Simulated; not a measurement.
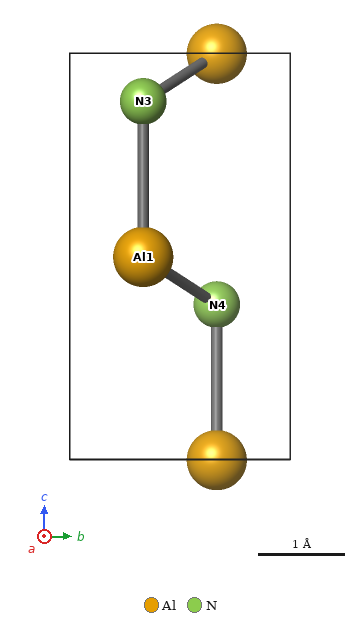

Fig. 1: The starting structure (ball-and-stick view of the cell of the calculation, along the a axis; atoms are numbered from 1 in the order of the input). An atom can appear more than once, as a periodic image. Near neighbours in the periodic cell (some may lie outside the picture): Al has 4 N at 1.82 to 1.83 Å; N has 4 Al at 1.82 to 1.83 Å.

AlN: geometry relaxation

AlN (P6₃mc, 4 atoms in the cell), computed with DFT r2SCAN, scalar-relativistic, plane waves, PAW, no spin polarisation.

The structure derives from a Materials Project entry. It belongs to a series of runs on one base structure; here: relaxed at 30 GPa. Figures and captions count atoms from 1; the log counts them from 0 in places.

## Input file
```yaml
crystal:
  lattice:
    - [2.9931778077, 0.0, 0.0]
    - [-1.4965889039, 2.5921680195, 0.0]
    - [0.0, 0.0, 4.7734864793]
  atoms:
    - { symbol: Al, position: [0.6666666667, 0.3333333333, 0.498535755] }
    - { symbol: Al, position: [0.3333333333, 0.6666666667, 0.998535755] }
    - { symbol: "N", position: [0.6666666667, 0.3333333333, 0.881464245] }
    - { symbol: "N", position: [0.3333333333, 0.6666666667, 0.381464245] }
basis:
  ecutwfc: 500
kpoints:
  mp_grid: { grid: [12, 12, 6] }
hamiltonian:
  xc: r2scan
scf:
  occupations: { method: gaussian, width: 0.02 }
output:
  forces: true
  stress: true
  eigenvalues: true
  write_density: true
  write_potential: true
  elf: true
  volumetric_format: npy
relax:
  adjacent_minimum: "off"
  f_tol: 0.008
  max_steps: 50
  cell: { stress_tol: 0.08, p_target: 30.0 }
```

Run on 1 thread of Arm Neoverse V2, 24 GiB of memory available, shared host.

Command:
```bash
dft run input.yaml --threads 1 --pin off --max-ram 2560MiB --backend cpu --events-out ev --progress --plain --runs-dir out
```

## Output
```
Engine: dft, aarch64-unknown-linux-gnu
Pseudopotentials: kind: paw
Pseudopotential: Al, paw, valence charge 3, recommended cutoff 500 eV (meta_gga), Al.paw
Pseudopotential: N, paw, valence charge 5, recommended cutoff 500 eV (meta_gga), N.paw
Functional definition: r2SCAN
  parameter k0 = 0.174
  parameter k1 = 0.065
  parameter a1 = 4.9479
  exchange = r2scan_x(k0 = k0, k1 = k1, a1 = a1)
  correlation = r2scan_c
Crystal: 4 atoms, lattice volume = 37.037 Å³
Basis set: ecut = 500 eV, 965 PW (Γ), exchange–correlation on 96×96×144 points (64 copies of the dense FFT grid, shifted against one another)
Bands: 12, of which v1, the nominal top of the filled ones, is band 8 counted from 1 (7 counted from 0)
Symmetry: 12 space group operations
Space group: P63mc (ITA 186), of the structure as read, at distance tolerance 3.3e-5 Å
k-points: 76 of 864 (time reversal used)
Non-local potential: Al, projectors of the file, l = 0: 2, l = 1: 2, l = 2: 1
Non-local potential: N, projectors of the file, l = 0: 2, l = 1: 2, l = 2: 1
PAW form: soft (Blöchl's): semilocal exchange-correlation on the pseudo side does not see the compensation charge
PAW frozen core: Al, regenerated for the run's functional (the file was generated under x = pbe(κ = 0.804, μ = 0.2195149727645171), c = pbe(β = 0.06672455060314922))
PAW frozen core: N, regenerated for the run's functional (the file was generated under x = pbe(κ = 0.804, μ = 0.2195149727645171), c = pbe(β = 0.06672455060314922))
PAW one-centre angular grid: Al, 302 points (default); XC on 160 Gauss nodes
PAW one-centre angular grid: N, 302 points (default); XC on 160 Gauss nodes
Initial density: superposition of atomic densities (neutral atoms: chi_scale 0, normalization atom), corrected by the library's trained network
Initial wavefunctions: pseudopotential atomic-orbital guess
Functional: x = r2scan, c = r2scan; τ floored in thin density (d = 2e-4 eV/Å³)
SCF iter   1: F=—  HF=-1856.403646 eV  |F-HF|=—  |Δ(HF+E_count)|=         —  Δρ=6.23e-3  dr2=1.26e-2  dr2_τ=4.23e-1  ethr=1.77e-3  ⟨swp⟩=6.2  Hψ=6471  notcnv=0
preconditioner: auto → none  [insulator: Δε(μ)=5.789 eV  Ē_g=15.182 eV  σ=0.020 eV  W_gap=1.00  n_scr=2 (ndim 8)  ℏωp=24.4 eV  f_vac=0.000  D(μ)=0.00/eV (n_scr^D=0)  ε∞_Penn≈3.6]
SCF iter   2: F=—  HF=-1856.573181 eV  |F-HF|=—  |Δ(HF+E_count)|=   1.70e-1  Δρ=4.55e-3  dr2=3.73e-3  dr2_τ=1.71e-4  ethr=7.84e-5  ⟨swp⟩=3.1  Hψ=2740  notcnv=0
SCF iter   3: F=—  HF=-1856.572884 eV  |F-HF|=—  |Δ(HF+E_count)|=   2.97e-4  Δρ=3.67e-4  dr2=3.54e-5  dr2_τ=2.09e-5  ethr=2.33e-5  ⟨swp⟩=3.1  Hψ=1805  notcnv=0
SCF iter   4: F=—  HF=-1856.572921 eV  |F-HF|=—  |Δ(HF+E_count)|=   3.66e-5  Δρ=6.10e-5  dr2=1.17e-6  dr2_τ=1.60e-7  ethr=2.21e-7  ⟨swp⟩=2.0  Hψ=1513  notcnv=0
SCF iter   5: F=—  HF=-1856.572921 eV  |F-HF|=—  |Δ(HF+E_count)|=   1.40e-7  Δρ=3.48e-5  dr2=3.53e-7  dr2_τ=2.12e-8  ethr=7.30e-9  ⟨swp⟩=2.0  Hψ=1482  notcnv=0
SCF iter   6: F=-1856.572921 eV  HF=-1856.572921 eV  |F-HF|=1.19e-8  |Δ(HF+E_count)|=   3.66e-8  Δρ=1.46e-5  dr2=5.84e-8  dr2_τ=1.43e-9  ethr=6.25e-10  ⟨swp⟩=5.2  Hψ=5295  notcnv=0
SCF 1 converged in 6 iterations: F = -1856.572921 eV  dr2 = 5.84e-8
  greatest PAW one-centre occupation: 0.803 electrons in one spin orbital (limit 2), on the N atom at site 3 (counted from 0), in its partial waves of l = 0
relax step   1: F+E_penalty+E_count = -1856.57292075 eV  Δ(F+E_penalty+E_count) = +0.000e0 eV  max|allowed force component| = 4.026e-2 eV/Å  Δτ_max = 0.0000 Å  P = +30.581 GPa  Ω = 37.037 Å³  (6 SCF iters, dr2 threshold 1.00e-7 eV, accepted)
Crystal: 4 atoms, lattice volume = 37.070 Å³
Initial density: handed on by an earlier stage of this run
Initial wavefunctions: those handed on with the density
iter 1 solved again at ethr=2.85e-7 eV; its pass at ethr=3.10e-3 eV (dr2=4.57e-5 eV) is discarded
SCF iter   1: F=—  HF=-1856.579734 eV  |F-HF|=—  |Δ(HF+E_count)|=         —  Δρ=3.80e-4  dr2=5.07e-5  dr2_τ=1.08e-4  ethr=2.85e-7  ⟨swp⟩=2.0  Hψ=6356  notcnv=0
preconditioner: auto → none  [insulator: Δε(μ)=5.759 eV  Ē_g=15.137 eV  σ=0.020 eV  W_gap=1.00  n_scr=2 (ndim 8)  ℏωp=24.4 eV  f_vac=0.000  D(μ)=0.00/eV (n_scr^D=0)  ε∞_Penn≈3.6]
SCF iter   2: F=—  HF=-1856.579731 eV  |F-HF|=—  |Δ(HF+E_count)|=   3.22e-6  Δρ=1.63e-4  dr2=6.19e-6  dr2_τ=1.04e-6  ethr=2.85e-7  ⟨swp⟩=2.0  Hψ=1413  notcnv=0
SCF iter   3: F=—  HF=-1856.579731 eV  |F-HF|=—  |Δ(HF+E_count)|=   4.12e-8  Δρ=6.03e-5  dr2=9.42e-7  dr2_τ=1.43e-7  ethr=3.87e-8  ⟨swp⟩=2.0  Hψ=1520  notcnv=0
SCF iter   4: F=-1856.579731 eV  HF=-1856.579731 eV  |F-HF|=8.49e-9  |Δ(HF+E_count)|=   1.36e-7  Δρ=1.09e-5  dr2=1.73e-8  dr2_τ=1.22e-9  ethr=2.50e-9  ⟨swp⟩=8.8  Hψ=6412  notcnv=0
SCF 2 converged in 4 iterations: F = -1856.579731 eV  dr2 = 1.73e-8
  greatest PAW one-centre occupation: 0.803 electrons in one spin orbital (limit 2), on the N atom at site 2 (counted from 0), in its partial waves of l = 0
relax step   2: F+E_penalty+E_count = -1856.57973133 eV  Δ(F+E_penalty+E_count) = -6.811e-3 eV  max|allowed force component| = 4.047e-2 eV/Å  Δτ_max = 0.0014 Å  P = +30.237 GPa  Ω = 37.070 Å³  energy of the carried Pulay correction = -1.026e-5 eV  (4 SCF iters, dr2 threshold 4.00e-7 eV, accepted)
Crystal: 4 atoms, lattice volume = 37.092 Å³
iter 1 solved again at ethr=3.95e-7 eV; its pass at ethr=3.10e-3 eV (dr2=6.33e-5 eV) is discarded
SCF iter   1: F=—  HF=-1856.584212 eV  |F-HF|=—  |Δ(HF+E_count)|=         —  Δρ=4.34e-4  dr2=7.04e-5  dr2_τ=2.86e-4  ethr=3.95e-7  ⟨swp⟩=2.0  Hψ=6410  notcnv=0
preconditioner: auto → none  [insulator: Δε(μ)=5.753 eV  Ē_g=15.134 eV  σ=0.020 eV  W_gap=1.00  n_scr=2 (ndim 8)  ℏωp=24.4 eV  f_vac=0.000  D(μ)=0.00/eV (n_scr^D=0)  ε∞_Penn≈3.6]
SCF iter   2: F=—  HF=-1856.584200 eV  |F-HF|=—  |Δ(HF+E_count)|=   1.12e-5  Δρ=1.99e-4  dr2=1.11e-5  dr2_τ=7.76e-7  ethr=3.95e-7  ⟨swp⟩=2.6  Hψ=1532  notcnv=0
SCF iter   3: F=—  HF=-1856.584201 eV  |F-HF|=—  |Δ(HF+E_count)|=   8.05e-7  Δρ=7.47e-5  dr2=1.50e-6  dr2_τ=3.39e-7  ethr=6.91e-8  ⟨swp⟩=2.8  Hψ=1500  notcnv=0
SCF iter   4: F=-1856.584201 eV  HF=-1856.584201 eV  |F-HF|=3.22e-8  |Δ(HF+E_count)|=   5.54e-8  Δρ=2.07e-5  dr2=6.33e-8  dr2_τ=5.09e-9  ethr=1.80e-9  ⟨swp⟩=9.1  Hψ=6578  notcnv=0
SCF 3 converged in 4 iterations: F = -1856.584201 eV  dr2 = 6.33e-8
relax step   3: F+E_penalty+E_count = -1856.58420121 eV  Δ(F+E_penalty+E_count) = -4.470e-3 eV  max|allowed force component| = 1.700e-2 eV/Å  Δτ_max = 0.0024 Å  P = +29.965 GPa  Ω = 37.092 Å³  energy of the carried Pulay correction = -1.709e-5 eV  (4 SCF iters, dr2 threshold 2.88e-7 eV, accepted)
Crystal: 4 atoms, lattice volume = 37.089 Å³
iter 1 solved again at ethr=2.66e-8 eV; its pass at ethr=3.10e-3 eV (dr2=4.25e-6 eV) is discarded
SCF iter   1: F=—  HF=-1856.583565 eV  |F-HF|=—  |Δ(HF+E_count)|=         —  Δρ=1.12e-4  dr2=4.55e-6  dr2_τ=1.57e-5  ethr=2.66e-8  ⟨swp⟩=2.4  Hψ=6080  notcnv=0
preconditioner: auto → none  [insulator: Δε(μ)=5.754 eV  Ē_g=15.137 eV  σ=0.020 eV  W_gap=1.00  n_scr=2 (ndim 8)  ℏωp=24.4 eV  f_vac=0.000  D(μ)=0.00/eV (n_scr^D=0)  ε∞_Penn≈3.6]
SCF iter   2: F=—  HF=-1856.583563 eV  |F-HF|=—  |Δ(HF+E_count)|=   1.23e-6  Δρ=4.63e-5  dr2=5.99e-7  dr2_τ=3.42e-8  ethr=2.66e-8  ⟨swp⟩=2.4  Hψ=1482  notcnv=0
SCF iter   3: F=—  HF=-1856.583563 eV  |F-HF|=—  |Δ(HF+E_count)|=   3.74e-8  Δρ=1.39e-5  dr2=3.85e-8  dr2_τ=7.17e-9  ethr=3.75e-9  ⟨swp⟩=2.9  Hψ=1506  notcnv=0
SCF iter   4: F=-1856.583563 eV  HF=-1856.583563 eV  |F-HF|=9.26e-10  |Δ(HF+E_count)|=   8.28e-9  Δρ=5.15e-6  dr2=5.76e-9  dr2_τ=9.87e-10  ethr=1.59e-10  ⟨swp⟩=7.0  Hψ=4606  notcnv=0
SCF 4 converged in 4 iterations: F = -1856.583563 eV  dr2 = 5.76e-9
relax step   4: F+E_penalty+E_count = -1856.58356339 eV  Δ(F+E_penalty+E_count) = +6.378e-4 eV  max|allowed force component| = 2.938e-3 eV/Å  Δτ_max = 0.0006 Å  P = +29.985 GPa  Ω = 37.089 Å³  energy of the carried Pulay correction = -1.601e-5 eV  (4 SCF iters, dr2 threshold 2.54e-8 eV, accepted)
Initial wavefunctions: pseudopotential atomic-orbital guess (no wavefunctions were taken with the density)
iter 1 solved again at ethr=8.13e-9 eV; its pass at ethr=3.10e-3 eV (dr2=1.30e-6 eV) is discarded
SCF iter   1: F=—  HF=-1856.583583 eV  |F-HF|=—  |Δ(HF+E_count)|=         —  Δρ=1.53e-5  dr2=9.91e-9  dr2_τ=1.32e-8  ethr=8.13e-9  ⟨swp⟩=3.4  Hψ=9306  notcnv=0
SCF iter   2: F=—  HF=-1856.583583 eV  |F-HF|=—  |Δ(HF+E_count)|=   1.81e-7  Δρ=7.49e-6  dr2=1.79e-9  dr2_τ=4.64e-9  ethr=6.19e-11  ⟨swp⟩=2.0  Hψ=1421  notcnv=0
SCF iter   3: F=—  HF=-1856.583583 eV  |F-HF|=—  |Δ(HF+E_count)|=   4.99e-8  Δρ=2.89e-6  dr2=3.27e-10  dr2_τ=6.28e-10  ethr=1.12e-11  ⟨swp⟩=2.4  Hψ=1572  notcnv=0
SCF iter   4: F=-1856.583583 eV  HF=-1856.583583 eV  |F-HF|=4.32e-12  |Δ(HF+E_count)|=   8.49e-9  Δρ=1.10e-7  dr2=1.50e-12  dr2_τ=4.67e-13  ethr=1.00e-12  ⟨swp⟩=6.3  Hψ=4328  notcnv=0
SCF 5 converged in 4 iterations: F = -1856.583583 eV  dr2 = 1.50e-12
relax step   5: F+E_penalty+E_count = -1856.58358325 eV  Δ(F+E_penalty+E_count) = -1.986e-5 eV  max|allowed force component| = 3.019e-3 eV/Å  Δτ_max = 0.0000 Å  P = +29.984 GPa  Ω = 37.089 Å³  stress off target by 3.04e-2 GPa  SCF on the basis re-selected at this cell (its energy is not comparable with the rows above)  (4 SCF iters)
```

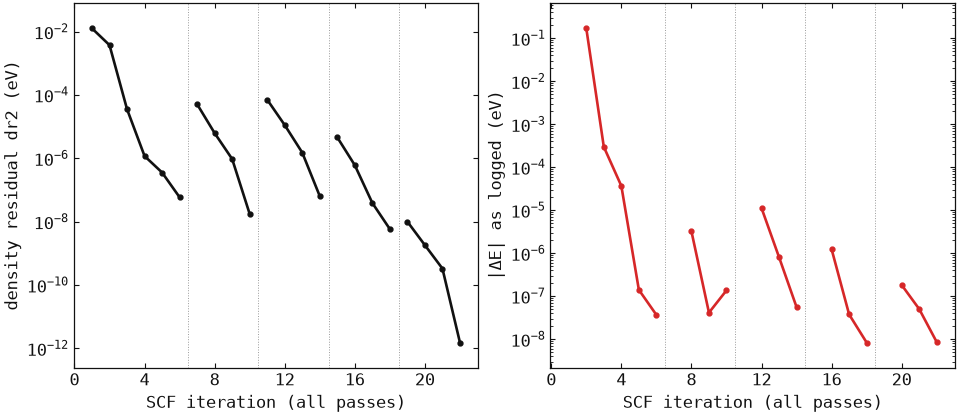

Fig. 2: Convergence of the self-consistent field: density residual dr2 and size of the energy change against the SCF iteration. The dotted lines part the SCF passes of the relaxation: geometry steps, rejected trials and re-solves on a re-selected basis. The 5 passes take 4 to 6 iterations each, 22 in all.

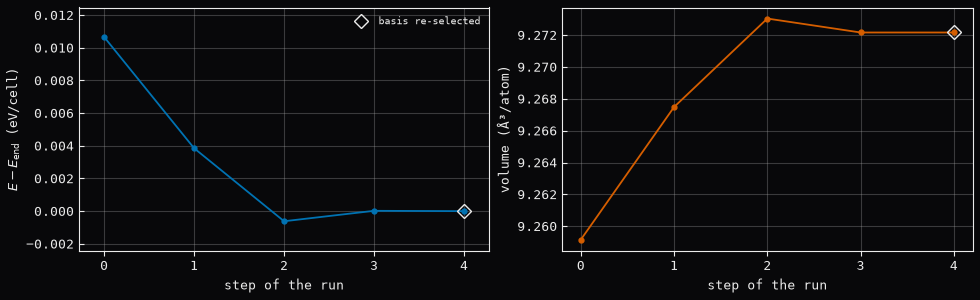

Fig. 3: Progress of the relaxation, step by step (the first geometry is step 0 here and step 1 in the log). The largest moves relative to the cell, 0.004 Å, are those of Al1, Al2, N3 and N4. By element the largest moves are N 0.004 Å, Al 0.004 Å. Cell: a = b 2.993 → 3.000 Å (+0.2 %), c 4.773 → 4.757 Å (−0.3 %). Volume +0.1 %. The space group stays P6_3mc (No. 186). Over 3 geometry steps the energy falls by 10.6 meV per cell of the calculation. The largest force component goes from 0.04 to 0.003 eV/Å. The pressure goes from 30.58 to 29.98 GPa. A last SCF at the same geometry on a re-selected plane-wave basis shifts the energy by next to nothing (0.0 meV per cell of the calculation). (Atoms are counted from 1 in the order of the input.)

```
basis re-selected at this cell: Δ(F+E_penalty+E_count) = -1.986e-5 eV, ΔP = -0.001 GPa vs the last step (what re-selecting the basis moved, of the pressure what is left beyond the Pulay correction that the steps carried, after the strain that the cell walked since its last selection, with what the two solves' SCF thresholds leave and, on support functions, any second-order correction that the steps lacked; it is no measure of the basis error at this ecutwfc). This SCF's stress stands 3.04e-2 GPa from its target on what of the cell is left free (relax.cell.stress_tol is 8.00e-2 GPa) and its largest allowed force component is 3.02e-3 eV/Å (relax.f_tol is 8.00e-3 eV/Å): within both
SCF converged after 4 iterations
Free energy (F): -1856.583583 eV
Harris-Foulkes:  -1856.583583 eV  (|F-HF|=4.32e-12)
Internal energy: -1856.583583 eV  (E = F + TS)
E sigma→0 (E₀):  -1856.583583 eV
Fermi energy:    11.181084 eV
--- Per-component energies (eV) ---
  E_band       = 39.678163
  E_kinetic    = 332.393677
  E_local      = -427.902489  (includes V_loc(G=0)·N_el)
  E_nonlocal   = 111.131052
  E_hartree    = 151.453617
  E_xc         = -201.041283
  E_vxc        = -242.726927  (∫ρ·V_xc dr)
  E_paw        = -1206.717491  (= ΣΔE_a)
  E_vpaw       = -49.007011  (= ΣTr[D̂ρ^β])
  E_aug_tail   = 0.000036  (compensation charges beyond the density's cutoff)
  E_vtau       = 12.882592  (kinetic-family band-sum trace: ∫τ·v_τ [+ j·A + Jᵃ·Aᵃ] dr)
  E_ewald      = -615.721358
  E_core_change = -0.179345  (= ΣΔE_core)
  E_smearing   = -0.000000  (= −TS)
  E_closure    = -0.000000  (closes the sum)
  Σ components = -1856.583583   (vs F -1856.583583, Δ=0.00e0)
--- Forces (eV/Å), atoms counted from 1 ---
  atom   1  Al    -0.00000000    -0.00000000    -0.00317758
  atom   2  Al     0.00000000     0.00000000    -0.00317758
  atom   3  N      0.00000000    -0.00000000     0.00286125
  atom   4  N     -0.00000000     0.00000000     0.00286125
  max |Σ_I F_I| component: 6.33e-4 eV/Å
--- Stress (GPa, compression-positive) ---
       29.969581      -0.000000       0.000000
       -0.000000      29.969581      -0.000000
        0.000000      -0.000000      30.012733
  P = ⅓ Tr σ = 29.9840 GPa (299.840 kbar)
--- Band table (eV; the first three rows and the last of 76) ---
  k-point 0: bands = ["-8.5015", "-5.9611", "1.6352", "7.1979", "7.1979", "7.9175", "7.9175", "8.3043", "14.1961", "16.7255", "20.9286", "21.0146"]
  k-point 1: bands = ["-8.3773", "-6.2116", "2.0685", "7.2433", "7.2433", "7.6941", "7.8665", "7.8665", "14.6665", "16.7993", "20.7268", "20.9642"]
  k-point 2: bands = ["-8.0167", "-6.8013", "3.1934", "6.3056", "7.3696", "7.3696", "7.7293", "7.7293", "15.6342", "16.8612", "20.4139", "21.0063"]
  k-point 75: bands = ["-5.5596", "-5.5596", "2.9858", "2.9858", "3.8483", "3.8483", "7.4386", "7.4386", "16.8521", "16.8521", "17.6178", "17.6178"]
--- Relaxed structure (4 steps of the walk, 4 accepted, 1 SCFs on fresh bases) ---
  F+E_penalty+E_count = -1856.58358325 eV   max|allowed force component| = 3.019e-3 eV/Å   (the final SCF, on the basis selected at the relaxed cell)
  cell:  # Å, volume = 37.0887 Å³
    - [3.000454684850727, 2.8937706664564077e-11, 2.5580733485970134e-34]
    - [-1.5002273424504244, 2.5984699799702926, -1.403845491482134e-34]
    - [4.079586755991452e-34, -2.2983587357698316e-35, 4.757034036145225]
  atoms:
    - { symbol: Al, position: [0.6666666666666666, 0.3333333333333334, 0.4976170157658632] }
    - { symbol: Al, position: [0.3333333333333334, 0.6666666666666667, 0.9976170157658635] }
    - { symbol: N, position: [0.6666666666666666, 0.3333333333333334, 0.8823829842341367] }
    - { symbol: N, position: [0.3333333333333334, 0.6666666666666667, 0.3823829842341368] }
```

## Trajectory as extended XYZ (Å, eV, eV/Å), 5 frames, from step=1 to step=5
```
4
Lattice="2.9932 0.0000 0.0000 -1.4966 2.5922 0.0000 0.0000 0.0000 4.7735" Properties=species:S:1:pos:R:3:forces:R:3 step=1 energy=-1856.57292 pressure_GPa=30.58
Al    1.4966    0.8641    2.3798    0.0000   0.0000  -0.0404
Al    0.0000    1.7281    4.7665    0.0000   0.0000  -0.0404
N     1.4966    0.8641    4.2077    0.0000   0.0000   0.0401
N     0.0000    1.7281    1.8209    0.0000   0.0000   0.0401
4
Lattice="2.9966 0.0000 0.0000 -1.4983 2.5951 0.0000 0.0000 0.0000 4.7668" Properties=species:S:1:pos:R:3:forces:R:3 step=2 energy=-1856.57973 pressure_GPa=30.24
Al    1.4983    0.8650    2.3750    0.0000   0.0000  -0.0407
Al    0.0000    1.7301    4.7584    0.0000   0.0000  -0.0407
N     1.4983    0.8650    4.2032    0.0000   0.0000   0.0403
N     0.0000    1.7301    1.8198    0.0000   0.0000   0.0403
4
Lattice="3.0003 0.0000 0.0000 -1.5002 2.5983 0.0000 0.0000 0.0000 4.7580" Properties=species:S:1:pos:R:3:forces:R:3 step=3 energy=-1856.58420 pressure_GPa=29.97
Al    1.5002    0.8661    2.3682    0.0000   0.0000  -0.0173
Al    0.0000    1.7322    4.7472    0.0000   0.0000  -0.0173
N     1.5002    0.8661    4.1978    0.0000   0.0000   0.0167
N     0.0000    1.7322    1.8188    0.0000   0.0000   0.0167
4
Lattice="3.0005 0.0000 0.0000 -1.5002 2.5985 0.0000 0.0000 0.0000 4.7570" Properties=species:S:1:pos:R:3:forces:R:3 step=4 energy=-1856.58356 pressure_GPa=29.98
Al    1.5002    0.8662    2.3672    0.0000   0.0000  -0.0031
Al    0.0000    1.7323    4.7457    0.0000   0.0000  -0.0031
N     1.5002    0.8662    4.1975    0.0000   0.0000   0.0028
N     0.0000    1.7323    1.8190    0.0000   0.0000   0.0028
4
Lattice="3.0005 0.0000 0.0000 -1.5002 2.5985 0.0000 0.0000 0.0000 4.7570" Properties=species:S:1:pos:R:3:forces:R:3 step=5 energy=-1856.58358 pressure_GPa=29.98
Al    1.5002    0.8662    2.3672    0.0000   0.0000  -0.0032
Al    0.0000    1.7323    4.7457    0.0000   0.0000  -0.0032
N     1.5002    0.8662    4.1975    0.0000   0.0000   0.0029
N     0.0000    1.7323    1.8190    0.0000   0.0000   0.0029
```

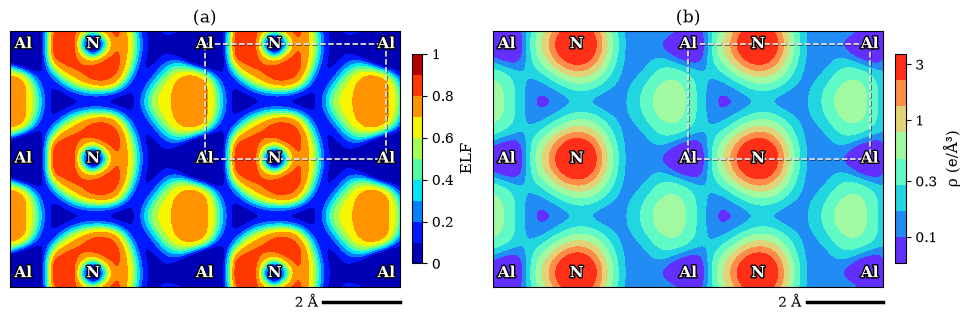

Fig. 4: (a) electron localisation function; (b) valence electron density on the (11̄0) plane of the conventional cell. Atoms in the plane: Al and N. Away from the nuclei the density in this plane falls to 0.09 e/Å³ at its lowest. The fields are those of the smooth PAW valence density.

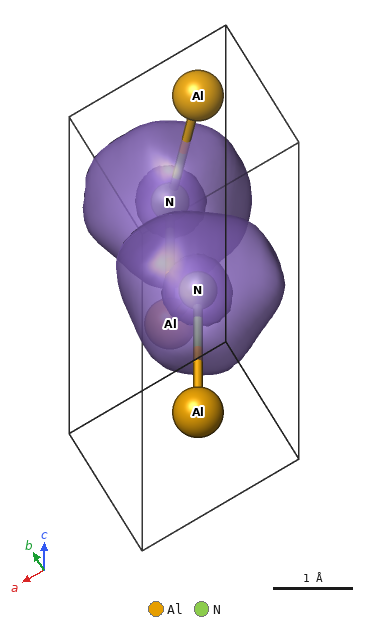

Fig. 5: Isosurface of the electron localisation function at 0.7 (purple), seen at an oblique angle. Only the valence region is drawn (cores and ρ < 0.01 e/Å³ removed). Sticks mark near contacts. The outline is the cell set on symmetry axes. Along the contacts the grid gives the following. Al–N (1.82 Å): the ELF is about 0.85 at the midpoint.

## Results in brief

```tsv
quantity	value
outcome	converged
space group (tolerance 0.01 Å)	P6₃mc (186)
electrons treated	16
free energy	−1856.5836 eV
Fermi energy	11.181 eV
gap on the k-point mesh	5.75 eV
pressure	29.98 GPa
final volume	37.09 Å³
largest force (length of the vector) at the end	0.003 eV/Å
final cell	a = 3.000 Å, b = 3.000 Å, c = 4.757 Å, α = 90.00°, β = 90.00°, γ = 120.00°
wall time	36 s
peak memory	0.43 GiB
```

## Notes

The cell was relaxed to the target pressure of the input; what is minimised is then the enthalpy E + pV.
